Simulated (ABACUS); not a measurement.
## WN₂: 7 runs along one coordinate

System: WN₂ (P-6m2, 3 atoms in the cell).
Method: Kohn-Sham DFT of a periodic cell, PBE, PseudoDojo NC SR 0.4.1 PBE standard, no spin polarisation (ABACUS 3.10.1).

The 7 runs differ only in the geometry, by an even scaling of the cell at fixed fractional positions. The structure derives from a Materials Project entry.

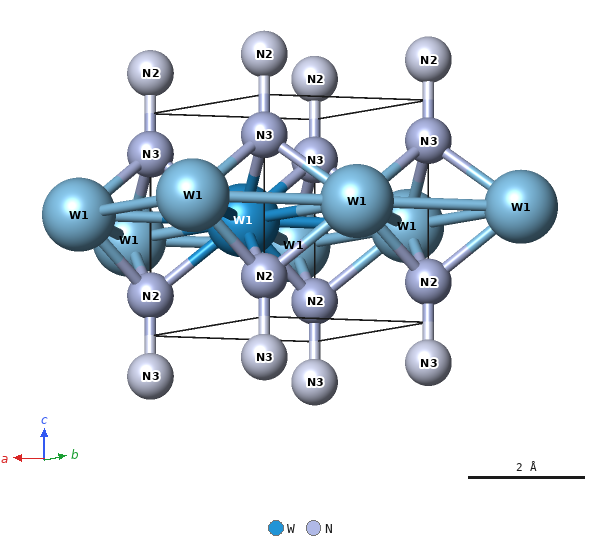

Figure 1. The structure of run 4 (ball-and-stick view of the cell of the calculation, seen at an oblique angle; neighbours outside the cell are drawn fainter; atoms are numbered from 1 in the order of the input).

## The input of run 4
```
INPUT_PARAMETERS
suffix              WN2
calculation         scf
basis_type          pw
pseudo_dir          ./
symmetry            1
dft_functional      pbe
ecutwfc             84
pseudo_rcut         10
nspin               1
nbands              16
ks_solver           dav
smearing_method     fd
smearing_sigma      0.00367493
scf_thr             1e-08
scf_nmax            100
mixing_type         broyden
mixing_beta         0.7
cal_force           1
cal_stress          1
kpar                4
```

## File STRU of run 4
```
ATOMIC_SPECIES
W 183.8400 W.upf
N 14.0070 N.upf

LATTICE_CONSTANT
1.8897261246

LATTICE_VECTORS
2.9164117219 0.0000000000 0.0000000000
-1.4582058609 2.5256866390 0.0000000000
0.0000000000 0.0000000000 3.9011087300

ATOMIC_POSITIONS
Direct

W
0.0
1
0.6666666667 0.3333333333 0.5000000000 1 1 1

N
0.0
2
0.0000000000 0.0000000000 0.1817509600 1 1 1
0.0000000000 0.0000000000 0.8182490400 1 1 1
```

## File KPT of run 4
```
K_POINTS
0
Gamma
10 10 7 0 0 0
```

Command:
```bash
OMP_NUM_THREADS=1 mpirun -np 4 abacus > log
```

Run 5 differs from it as follows:
```diff
-2.9164117219 0.0000000000 0.0000000000
--1.4582058609 2.5256866390 0.0000000000
-0.0000000000 0.0000000000 3.9011087300
+2.9357262697 0.0000000000 0.0000000000
+-1.4678631348 2.5424135280 0.0000000000
+0.0000000000 0.0000000000 3.9269446401
```

## Results, with one run withheld

```csv
run,volume per atom (Å³),"free energy per atom, from the lowest run given (meV)",pressure (GPa),gap on the mesh (eV)
1,9.004,58.99,30.50,1.73
2,9.195,28.48,20.61,1.70
3,9.387,9.20,11.72,1.66
4,9.578,0.00,3.73,1.58
5,9.770,?,?,?
6,9.962,7.86,−9.89,1.44
7,10.153,23.16,−15.67,1.37
```

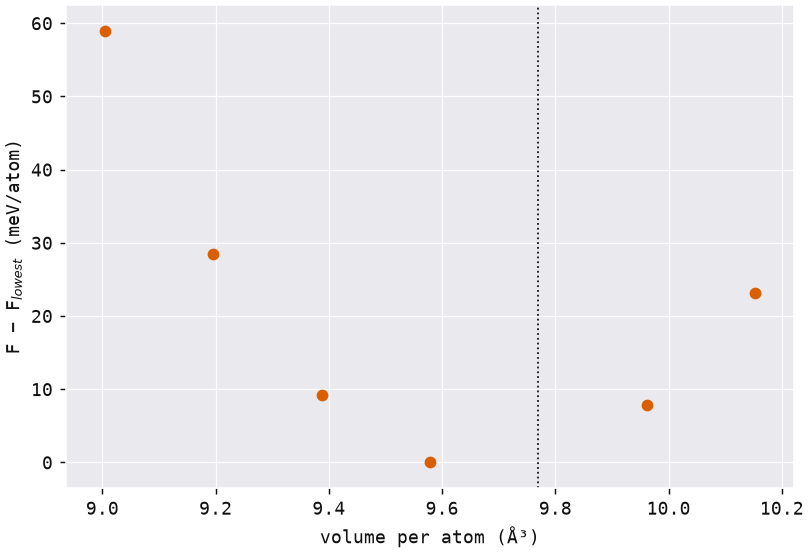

Figure 2. Free energy per atom of the runs given; the dotted line marks run 5.

Estimate the energy of run 5 from the others.

A cubic polynomial in V^(−2/3) (the Birch–Murnaghan form), fitted to the 6 runs given, misses them by at most 0.04 meV per atom. With x = V^(−2/3) − 0.22243 Å⁻², it reads F = 1.3242 + 2248.2 x + 5.1047e+05 x² + 5.0305e+05 x³ (meV per atom). At run 5 it gives −0.15 meV per atom, and the run itself gives −0.14. The slope of the fit gives a pressure −dF/dV of −3.41 GPa there, and the run prints −3.44 GPa. The fit has its minimum at 9.676 Å³ per atom, where V d²F/dV² gives 362 GPa. Cell shape and fractional positions are held, so this is the stiffness under even scaling; the relaxed bulk modulus wasn't computed. The gap on the mesh goes, without turning, from 1.73 eV in run 1 to 1.37 eV in run 7; run 5 has 1.51 eV. These are gaps of this functional on this mesh, which can miss the band edges; they aren't the measured gap.

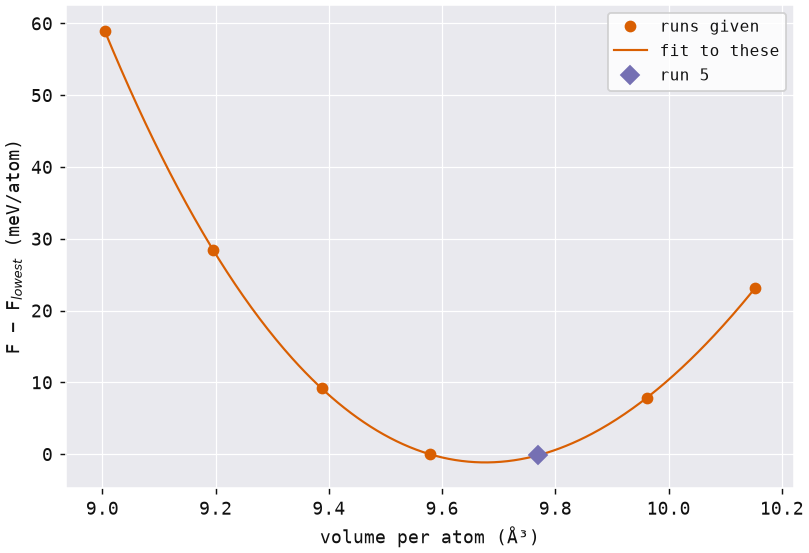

Figure 3. The fit and the withheld run.

## Some lines of the output (run 5)
```
[...]
                             Volume (A^3) = 29.31
 E_Fermi        1.2837972468         17.4669576328
 E_Fermi        1.2871722494         17.5128768991
 E_Fermi        1.3049150764         17.7542804450
 E_Fermi        1.2991138314         17.6753504582
 E_Fermi        1.2994044082         17.6793039578
 E_Fermi        1.3000285982         17.6877964983
 E_Fermi        1.3001040349         17.6888228674
 E_KS(sigma->0) -193.2609658478      -2629.4503365131
 E_Fermi        1.3000870684         17.6885920263
 final etot is -2629.4503365 eV
 EFERMI = 17.688592026 eV
 TOTAL-PRESSURE: -34.410019 KBAR
 !FINAL_ETOT_IS -2629.4503365236437276 eV
```

Notes: Spin–orbit coupling is left out, which matters for W.

Time and hardware: 6 timed runs behind this (PBE equation of state; inputs of 3 atoms) needed 4.8 to 9.8 s of wall time each (median 7.3 s), on 4 MPI ranks of Intel Xeon Platinum 8488C (Sapphire Rapids). The hosts were shared with other jobs, which can slow a run.
